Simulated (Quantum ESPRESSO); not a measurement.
# TiNi (P2_1/m) in Quantum ESPRESSO: band structure with PBEsol

Aim: the band structure of TiNi with PBEsol.

Everything below comes from runs of Quantum ESPRESSO 7.5. Logs are shortened: lines on timing, memory, paths and dates and some standing lists are left out, and cuts for length are marked.

## Step 1: The crystal as given

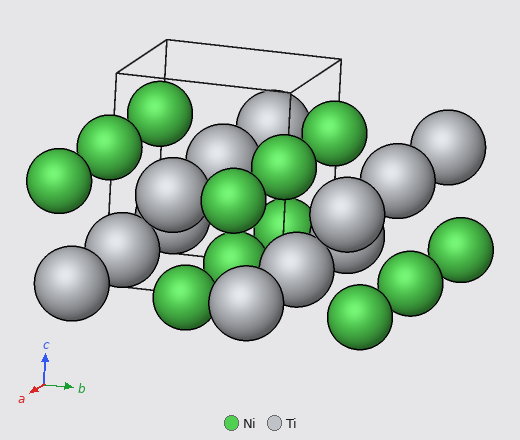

The structure, seen slightly off an axis (nickel green, titanium light grey).

## Step 2: Band structure, PBEsol, collinear spin, ferromagnetic start

pw.in reads:

```
&CONTROL
  calculation = 'scf'
  prefix = 'pwscf'
  outdir = './tmp'
  pseudo_dir = './pseudo'
  tprnfor = .true.
  tstress = .true.
  disk_io = 'low'
/
&SYSTEM
  ibrav = 0
  celldm(1) = 8
  nat = 4
  ntyp = 2
  ecutwfc = 45
  ecutrho = 360
  nbnd = 43
  occupations = 'smearing'
  smearing = 'fd'
  degauss = 0.00367493
  nspin = 2
  starting_magnetization(1) = 0.0556
  starting_magnetization(2) = 0.0833
/
&ELECTRONS
  conv_thr = 8d-10
  electron_maxstep = 120
  mixing_beta = 0.3
/
ATOMIC_SPECIES
Ni    58.6934 ni_pbesol_v1.4.uspp.F.UPF
Ti    47.8670 ti_pbesol_v1.4.uspp.F.UPF
CELL_PARAMETERS alat
  0.6811754031979   0.0000000000000   0.0000000000000
  0.0000000000000   0.9699491766173   0.0000000000000
 -0.1522587042250   0.0000000000000   1.0919492780622
ATOMIC_POSITIONS crystal
Ni     0.0387000000    0.7500000000    0.1748000000
Ni     0.9613000000    0.2500000000    0.8252000000
Ti     0.5887000000    0.2500000000    0.2816000000
Ti     0.4113000000    0.7500000000    0.7184000000
K_POINTS automatic
9 7 6 0 0 0
```

bands.in reads:

```
&CONTROL
  calculation = 'bands'
  prefix = 'pwscf'
  outdir = './tmp'
  pseudo_dir = './pseudo'
  disk_io = 'low'
  verbosity = 'high'
/
&SYSTEM
  ibrav = 0
  celldm(1) = 8
  nat = 4
  ntyp = 2
  ecutwfc = 45
  ecutrho = 360
  nbnd = 43
  occupations = 'smearing'
  smearing = 'fd'
  degauss = 0.00367493
  nspin = 2
  starting_magnetization(1) = 0.0556
  starting_magnetization(2) = 0.0833
/
&ELECTRONS
  conv_thr = 1d-08
  electron_maxstep = 120
  mixing_beta = 0.3
  diago_full_acc = .true.
  startingwfc = 'random'
/
ATOMIC_SPECIES
Ni    58.6934 ni_pbesol_v1.4.uspp.F.UPF
Ti    47.8670 ti_pbesol_v1.4.uspp.F.UPF
CELL_PARAMETERS alat
  0.6811754031979   0.0000000000000   0.0000000000000
  0.0000000000000   0.9699491766173   0.0000000000000
 -0.1522587042250   0.0000000000000   1.0919492780622
ATOMIC_POSITIONS crystal
Ni     0.0387000000    0.7500000000    0.1748000000
Ni     0.9613000000    0.2500000000    0.8252000000
Ti     0.5887000000    0.2500000000    0.2816000000
Ti     0.4113000000    0.7500000000    0.7184000000
K_POINTS crystal
60
 0.0000000000  0.0000000000  0.0000000000 1
 0.0000000000  0.0000000000  0.1000000000 1
 0.0000000000  0.0000000000  0.2000000000 1
 0.0000000000  0.0000000000  0.3000000000 1
 0.0000000000  0.0000000000  0.4000000000 1
 0.0000000000  0.0000000000  0.5000000000 1
-0.0582787167  0.0000000000  0.5130266622 1
-0.1165574335  0.0000000000  0.5260533245 1
-0.1748361502  0.0000000000  0.5390799867 1
-0.2331148670  0.0000000000  0.5521066489 1
-0.2913935837  0.0000000000  0.5651333111 1
-0.3496723005  0.0000000000  0.5781599734 1
-0.4079510172  0.0000000000  0.5911866356 1
-0.4662297340  0.0000000000  0.6042132978 1
-0.5000000000  0.0000000000  0.5000000000 1
-0.5000000000  0.0833333333  0.5000000000 1
-0.5000000000  0.1666666667  0.5000000000 1
-0.5000000000  0.2500000000  0.5000000000 1
-0.5000000000  0.3333333333  0.5000000000 1
-0.5000000000  0.4166666667  0.5000000000 1
-0.5000000000  0.5000000000  0.5000000000 1
-0.5337702660  0.5000000000  0.3957867022 1
-0.5253276995  0.5000000000  0.2968400266 1
-0.5168851330  0.5000000000  0.1978933511 1
-0.5084425665  0.5000000000  0.0989466755 1
-0.5000000000  0.5000000000  0.0000000000 1
-0.5000000000  0.4166666667  0.0000000000 1
-0.5000000000  0.3333333333  0.0000000000 1
-0.5000000000  0.2500000000  0.0000000000 1
-0.5000000000  0.1666666667  0.0000000000 1
-0.5000000000  0.0833333333  0.0000000000 1
-0.5000000000  0.0000000000  0.0000000000 1
-0.5084425665  0.0000000000  0.0989466755 1
-0.5168851330  0.0000000000  0.1978933511 1
-0.5253276995  0.0000000000  0.2968400266 1
-0.5337702660  0.0000000000  0.3957867022 1
-0.4662297340  0.5000000000  0.6042132978 1
-0.4144264302  0.5000000000  0.5926340425 1
-0.3626231264  0.5000000000  0.5810547872 1
-0.3108198227  0.5000000000  0.5694755319 1
-0.2590165189  0.5000000000  0.5578962766 1
-0.2072132151  0.5000000000  0.5463170213 1
-0.1554099113  0.5000000000  0.5347377659 1
-0.1036066076  0.5000000000  0.5231585106 1
-0.0518033038  0.5000000000  0.5115792553 1
 0.0000000000  0.5000000000  0.5000000000 1
 0.0000000000  0.5000000000  0.4166666667 1
 0.0000000000  0.5000000000  0.3333333333 1
 0.0000000000  0.5000000000  0.2500000000 1
 0.0000000000  0.5000000000  0.1666666667 1
 0.0000000000  0.5000000000  0.0833333333 1
 0.0000000000  0.5000000000  0.0000000000 1
 0.0000000000  0.0000000000  0.5000000000 1
 0.0000000000  0.0714285714  0.5000000000 1
 0.0000000000  0.1428571429  0.5000000000 1
 0.0000000000  0.2142857143  0.5000000000 1
 0.0000000000  0.2857142857  0.5000000000 1
 0.0000000000  0.3571428571  0.5000000000 1
 0.0000000000  0.4285714286  0.5000000000 1
 0.0000000000  0.5000000000  0.5000000000 1
```

Potentials or basis: GBRV 1.5 PBEsol.

Command:

```sh
OMP_NUM_THREADS=1 mpirun -n 2 pw.x -nk 2 -in pw.in > pw.out
OMP_NUM_THREADS=1 mpirun -n 2 pw.x -nk 2 -in bands.in > bands.out
```

pw.out:

```text
This program is part of the open-source Quantum ESPRESSO suite
     for quantum simulation of materials; please cite
         "P. Giannozzi et al., J. Phys.:Condens. Matter 21 395502 (2009);
         "P. Giannozzi et al., J. Phys.:Condens. Matter 29 465901 (2017);
         "P. Giannozzi et al., J. Chem. Phys. 152 154105 (2020);
     in publications or presentations arising from this work. More details at

     Message from routine setup:
     using ibrav=0 with symmetry is DISCOURAGED, use correct ibrav instead

     K-points division:     npool     =       2
     Subspace diagonalization in iterative solution of the eigenvalue problem:
     a serial algorithm will be used

     G-vector sticks info
     --------------------
     sticks:   dense  smooth     PW     G-vecs:    dense   smooth      PW
     Sum        1219     611    191                42705    15073    2539

     Using Slab Decomposition

     bravais-lattice index     =            0
     lattice parameter (alat)  =       8.0000  a.u.
     unit-cell volume          =     369.3859 (a.u.)^3
     number of atoms/cell      =            4
     number of atomic types    =            2
     number of electrons       =        60.00
     number of Kohn-Sham states=           43
     kinetic-energy cutoff     =      45.0000  Ry
     charge density cutoff     =     360.0000  Ry
     scf convergence threshold =      8.0E-10
     mixing beta               =       0.3000
     number of iterations used =            8  plain     mixing
     Exchange-correlation= SLA  PW   PSX  PSC
                           (   1   4  10   8   0   0   0)

     celldm(1)=   8.000000  celldm(2)=   0.000000  celldm(3)=   0.000000
     celldm(4)=   0.000000  celldm(5)=   0.000000  celldm(6)=   0.000000

     crystal axes: (cart. coord. in units of alat)
               a(1) = (   0.681175   0.000000   0.000000 )
               a(2) = (   0.000000   0.969949   0.000000 )
               a(3) = (  -0.152259   0.000000   1.091949 )

     reciprocal axes: (cart. coord. in units 2 pi/alat)
               b(1) = (  1.468051 -0.000000  0.204701 )
               b(2) = (  0.000000  1.030982 -0.000000 )
               b(3) = (  0.000000  0.000000  0.915793 )

     PseudoPot. # 1 for Ni read from file:
     ni_pbesol_v1.4.uspp.F.UPF
     Pseudo is Ultrasoft + core correction, Zval = 18.0
     Generated by new atomic code, or converted to UPF format
     Using radial grid of  865 points,  6 beta functions with:
                l(1) =   0
                l(2) =   0
                l(3) =   1
                l(4) =   1
                l(5) =   2
                l(6) =   2
     Q(r) pseudized with 10 coefficients,  rinner =    0.980   0.980   0.980
                                                       0.980   0.980

     PseudoPot. # 2 for Ti read from file:
     ti_pbesol_v1.4.uspp.F.UPF
     Pseudo is Ultrasoft + core correction, Zval = 12.0
     Generated by new atomic code, or converted to UPF format
     Using radial grid of  851 points,  6 beta functions with:
                l(1) =   0
                l(2) =   0
                l(3) =   1
                l(4) =   1
                l(5) =   2
                l(6) =   2
     Q(r) pseudized with  6 coefficients,  rinner =    1.000   1.000   1.000
                                                       1.000   1.000

     atomic species   valence    mass     pseudopotential
     Ni               18.00    58.69340     Ni( 1.00)
     Ti               12.00    47.86700     Ti( 1.00)

     Starting magnetic structure
     atomic species   magnetization
     Ni              0.056
     Ti              0.083

      4 Sym. Ops., with inversion, found ( 2 have fractional translation)

   Cartesian axes

     site n.     atom                  positions (alat units)
         1        Ni     tau(   1) = (  -0.0002533   0.7274619   0.1908727  )
         2        Ni     tau(   2) = (   0.5291700   0.2424873   0.9010765  )
         3        Ti     tau(   3) = (   0.3581319   0.2424873   0.3074929  )
         4        Ti     tau(   4) = (   0.1707848   0.7274619   0.7844564  )

     number of k points=   112  Fermi-Dirac smearing, width (Ry)=  0.0037

     Number of k-points >= 100: set verbosity='high' to print them.

     Dense  grid:    42705 G-vectors     FFT dimensions: (  36,  48,  54)

     Smooth grid:    15073 G-vectors     FFT dimensions: (  24,  36,  40)

     Check: negative core charge=   -0.000014
     Generating pointlists ...
     new r_m :   0.2450 (alat units)  1.9603 (a.u.) for type    1
     new r_m :   0.2450 (alat units)  1.9603 (a.u.) for type    2

     Initial potential from superposition of free atoms

     starting charge      53.9999, renormalised to      60.0000

     negative rho (up, down):  1.292E-03 1.093E-03
     Starting wfcs are   46 randomized atomic wfcs

     Self-consistent Calculation

     iteration #  1     ecut=    45.00 Ry     beta= 0.30
     Davidson diagonalization with overlap
     ethr =  1.00E-02,  avg # of iterations =  6.1

     negative rho (up, down):  3.722E-04 3.435E-04

     total energy              =    -884.28435008 Ry
     estimated scf accuracy    <     133.53738356 Ry

     total magnetization       =     0.47 Bohr mag/cell
     absolute magnetization    =     0.57 Bohr mag/cell

     iteration #  2     ecut=    45.00 Ry     beta= 0.30
     Davidson diagonalization with overlap
     ethr =  1.00E-02,  avg # of iterations =  3.9

     negative rho (up, down):  4.998E-04 4.745E-04

     total energy              =    -926.01236701 Ry
     estimated scf accuracy    <      50.44186191 Ry

     total magnetization       =     0.16 Bohr mag/cell
     absolute magnetization    =     0.20 Bohr mag/cell

     iteration #  3     ecut=    45.00 Ry     beta= 0.30
     Davidson diagonalization with overlap
     ethr =  1.00E-02,  avg # of iterations =  2.2

     negative rho (up, down):  6.871E-04 7.253E-04

     total energy              =    -923.70422660 Ry
     estimated scf accuracy    <      14.38696949 Ry

     total magnetization       =     0.27 Bohr mag/cell
     absolute magnetization    =     0.28 Bohr mag/cell

     iteration #  4     ecut=    45.00 Ry     beta= 0.30
     Davidson diagonalization with overlap
     ethr =  1.00E-02,  avg # of iterations =  3.0

     negative rho (up, down):  1.669E-03 1.789E-03

     total energy              =    -924.15160186 Ry
     estimated scf accuracy    <       1.45419055 Ry

     total magnetization       =     0.31 Bohr mag/cell
     absolute magnetization    =     0.32 Bohr mag/cell

     iteration #  5     ecut=    45.00 Ry     beta= 0.30
     Davidson diagonalization with overlap
     ethr =  2.42E-03,  avg # of iterations =  3.8

     negative rho (up, down):  7.654E-04 7.826E-04

     total energy              =    -921.55100743 Ry
     estimated scf accuracy    <      17.31048143 Ry

     total magnetization       =    -0.34 Bohr mag/cell
     absolute magnetization    =     0.35 Bohr mag/cell

     iteration #  6     ecut=    45.00 Ry     beta= 0.30
     Davidson diagonalization with overlap
     ethr =  2.42E-03,  avg # of iterations =  2.9

     negative rho (up, down):  7.614E-04 8.041E-04

     total energy              =    -924.52102921 Ry
     estimated scf accuracy    <       0.19196519 Ry

     total magnetization       =     0.22 Bohr mag/cell
     absolute magnetization    =     0.25 Bohr mag/cell
[... 127 lines left out ...]
     total energy              =    -924.58297956 Ry
     estimated scf accuracy    <       0.00000009 Ry

     total magnetization       =    -0.00 Bohr mag/cell
     absolute magnetization    =     0.00 Bohr mag/cell

     iteration # 18     ecut=    45.00 Ry     beta= 0.30
     Davidson diagonalization with overlap
     ethr =  1.55E-10,  avg # of iterations =  2.1

     negative rho (up, down):  6.473E-04 6.467E-04

     total energy              =    -924.58297960 Ry
     estimated scf accuracy    <       0.00000005 Ry

     total magnetization       =    -0.00 Bohr mag/cell
     absolute magnetization    =     0.00 Bohr mag/cell

     iteration # 19     ecut=    45.00 Ry     beta= 0.30
     Davidson diagonalization with overlap
     ethr =  8.67E-11,  avg # of iterations =  1.5

     negative rho (up, down):  6.472E-04 6.469E-04

     total energy              =    -924.58297961 Ry
     estimated scf accuracy    <       0.00000002 Ry

     total magnetization       =    -0.00 Bohr mag/cell
     absolute magnetization    =     0.00 Bohr mag/cell

     iteration # 20     ecut=    45.00 Ry     beta= 0.30
     Davidson diagonalization with overlap
     ethr =  3.10E-11,  avg # of iterations =  1.4

     negative rho (up, down):  6.471E-04 6.470E-04

     total energy              =    -924.58297962 Ry
     estimated scf accuracy    <          4.2E-09 Ry

     total magnetization       =    -0.00 Bohr mag/cell
     absolute magnetization    =     0.00 Bohr mag/cell

     iteration # 21     ecut=    45.00 Ry     beta= 0.30
     Davidson diagonalization with overlap
     ethr =  6.97E-12,  avg # of iterations =  2.0

     negative rho (up, down):  6.471E-04 6.470E-04

     Magnetic moment per site  (integrated on atomic sphere of radius R)
     atom   1 (R=0.245)  charge= 16.8161  magn=  0.0000
     atom   2 (R=0.245)  charge= 16.8161  magn=  0.0000
     atom   3 (R=0.245)  charge=  9.8363  magn= -0.0000
     atom   4 (R=0.245)  charge=  9.8363  magn= -0.0000

     End of self-consistent calculation

     Number of k-points >= 100: set verbosity='high' to print the bands.

     the Fermi energy is    15.6087 ev

!    total energy              =    -924.58297962 Ry
     estimated scf accuracy    <          6.2E-10 Ry
     smearing contrib. (-TS)   =      -0.00202872 Ry
     internal energy E=F+TS    =    -924.58095090 Ry

     The total energy is F=E-TS. E is the sum of the following terms:
     one-electron contribution =    -537.36994218 Ry
     hartree contribution      =     298.01272681 Ry
     xc contribution           =    -106.06801053 Ry
     ewald contribution        =    -579.15572499 Ry

     total magnetization       =    -0.00 Bohr mag/cell
     absolute magnetization    =     0.00 Bohr mag/cell

     convergence has been achieved in  21 iterations

     negative rho (up, down):  6.471E-04 6.470E-04

     Forces acting on atoms (cartesian axes, Ry/au):

     atom    1 type  1   force =     0.00300383    0.00000000   -0.00442638
     atom    2 type  1   force =    -0.00300383    0.00000000    0.00442638
     atom    3 type  2   force =    -0.00190360    0.00000000   -0.00035836
     atom    4 type  2   force =     0.00190360    0.00000000    0.00035836

     Total force =     0.008046     Total SCF correction =     0.000014

     Computing stress (Cartesian axis) and pressure

     negative rho (up, down):  6.471E-04 6.470E-04
          total   stress  (Ry/bohr**3)                   (kbar)     P=      -59.54
  -0.00030673   0.00000000  -0.00005122          -45.12        0.00       -7.53
   0.00000000  -0.00049591   0.00000000            0.00      -72.95        0.00
  -0.00005122   0.00000000  -0.00041154           -7.53        0.00      -60.54

=------------------------------------------------------------------------------=
   JOB DONE.
=------------------------------------------------------------------------------=
```

Run time: 5.6 min. Hardware: 2 MPI ranks of Arm Neoverse V2, shared host; peak memory 0.54 GiB.

Results:

```yaml
Free_energy: -12579.5923 eV
Pressure: -6.0 GPa
Largest_force: 0.138 eV/Å
Band_gap_on_the_k_mesh: none (metal or under the smearing width)
Net_moment: 0.00 μB per cell
Absolute_moment: 0.00 μB per cell
Valence_electrons_inside_the_program's_atomic_spheres: Ni 16.82; Ti 9.84
```

Forces on the atoms (eV/Å):
```
Ni   0.077  0.000 -0.114
Ni  -0.077  0.000  0.114
Ti  -0.049  0.000 -0.009
Ti   0.049  0.000  0.009
```

Levels at the corners of the path, in eV from the Fermi level:
Spin up:
| point | band 26 | band 27 | band 28 | band 29 | band 30 | band 31 | band 32 | band 33 | band 34 | band 35 |
| --- | --- | --- | --- | --- | --- | --- | --- | --- | --- | --- |
| Γ | -1.62 | -1.51 | -1.38 | -0.41 | 0.19 | 0.31 | 0.40 | 1.21 | 2.14 | 2.15 |
| Y | -1.87 | -1.71 | -1.65 | -0.70 | 0.16 | 0.18 | 0.39 | 0.57 | 1.39 | 2.12 |
| H | -1.72 | -1.58 | -1.14 | -0.91 | -0.42 | -0.10 | 0.72 | 1.32 | 1.56 | 2.15 |
| C | -1.74 | -1.47 | -1.08 | -0.82 | -0.40 | -0.20 | 0.72 | 1.37 | 1.55 | 2.02 |
| E | -1.45 | -0.64 | -0.64 | 0.16 | 0.16 | 0.45 | 0.45 | 0.79 | 0.79 | 2.32 |
| M1 | -1.55 | -0.71 | -0.71 | -0.15 | -0.15 | 0.62 | 0.62 | 0.89 | 0.89 | 2.29 |
| A | -2.11 | -0.94 | -0.94 | -0.52 | -0.52 | -0.24 | -0.24 | 1.00 | 1.00 | 2.50 |
| X | -2.00 | -1.59 | -1.26 | -1.14 | -0.68 | -0.20 | 0.34 | 0.93 | 1.25 | 1.80 |
| H1 | -1.72 | -1.58 | -1.14 | -0.91 | -0.42 | -0.10 | 0.72 | 1.32 | 1.56 | 2.15 |
| M | -1.55 | -0.71 | -0.71 | -0.15 | -0.15 | 0.62 | 0.62 | 0.89 | 0.89 | 2.29 |
| D | -2.13 | -1.61 | -1.61 | -1.13 | -1.13 | 0.05 | 0.05 | 1.23 | 1.23 | 1.67 |
| Z | -1.91 | -1.60 | -1.60 | -0.64 | -0.64 | 0.55 | 0.55 | 1.04 | 1.04 | 1.62 |
| Y | -1.87 | -1.71 | -1.65 | -0.70 | 0.16 | 0.18 | 0.39 | 0.57 | 1.39 | 2.12 |
| D | -2.13 | -1.61 | -1.61 | -1.13 | -1.13 | 0.05 | 0.05 | 1.23 | 1.23 | 1.67 |
Spin down:
| point | band 26 | band 27 | band 28 | band 29 | band 30 | band 31 | band 32 | band 33 | band 34 | band 35 |
| --- | --- | --- | --- | --- | --- | --- | --- | --- | --- | --- |
| Γ | -1.62 | -1.51 | -1.38 | -0.41 | 0.19 | 0.31 | 0.40 | 1.21 | 2.14 | 2.15 |
| Y | -1.87 | -1.71 | -1.65 | -0.70 | 0.16 | 0.18 | 0.39 | 0.57 | 1.39 | 2.12 |
| H | -1.72 | -1.58 | -1.14 | -0.91 | -0.42 | -0.10 | 0.72 | 1.32 | 1.56 | 2.15 |
| C | -1.74 | -1.47 | -1.08 | -0.82 | -0.40 | -0.20 | 0.72 | 1.37 | 1.55 | 2.02 |
| E | -1.45 | -0.64 | -0.64 | 0.16 | 0.16 | 0.45 | 0.45 | 0.79 | 0.79 | 2.32 |
| M1 | -1.55 | -0.71 | -0.71 | -0.15 | -0.15 | 0.62 | 0.62 | 0.89 | 0.89 | 2.29 |
| A | -2.11 | -0.94 | -0.94 | -0.52 | -0.52 | -0.24 | -0.24 | 1.00 | 1.00 | 2.50 |
| X | -2.00 | -1.59 | -1.26 | -1.14 | -0.68 | -0.20 | 0.34 | 0.93 | 1.25 | 1.80 |
| H1 | -1.72 | -1.58 | -1.14 | -0.91 | -0.42 | -0.10 | 0.72 | 1.32 | 1.56 | 2.15 |
| M | -1.55 | -0.71 | -0.71 | -0.15 | -0.15 | 0.62 | 0.62 | 0.89 | 0.89 | 2.29 |
| D | -2.13 | -1.61 | -1.61 | -1.13 | -1.13 | 0.05 | 0.05 | 1.23 | 1.23 | 1.67 |
| Z | -1.91 | -1.60 | -1.60 | -0.64 | -0.64 | 0.55 | 0.55 | 1.04 | 1.04 | 1.62 |
| Y | -1.87 | -1.71 | -1.65 | -0.70 | 0.16 | 0.18 | 0.39 | 0.57 | 1.39 | 2.12 |
| D | -2.13 | -1.61 | -1.61 | -1.13 | -1.13 | 0.05 | 0.05 | 1.23 | 1.23 | 1.67 |

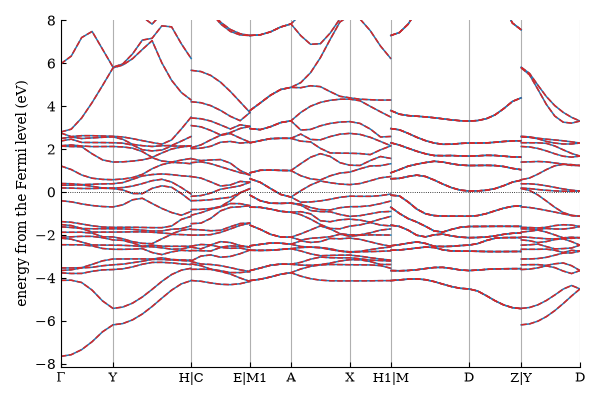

Bands along the path; spin up solid blue, spin down dashed red. Deeper bands lie below the picture.

## Step 3: For comparison

An earlier run on the cell as given: functional PBEsol; potentials or basis GBRV 1.5 PBEsol; cutoff 612 eV; density cutoff 4898 eV; k mesh 9 × 7 × 6; occupations fermi-dirac, width 0.05 eV; collinear spin, ferromagnetic start; starting moments [1.0, 1.0, 1.0, 1.0] μB.

* Pressure: -6.0 GPa
* Largest force: 0.138 eV/Å
* Band gap on the k mesh: none (metal or under the smearing width)
* Net moment: 0.00 μB per cell
* Absolute moment: 0.00 μB per cell
* Valence electrons inside the program's atomic spheres: Ni 16.82; Ti 9.84
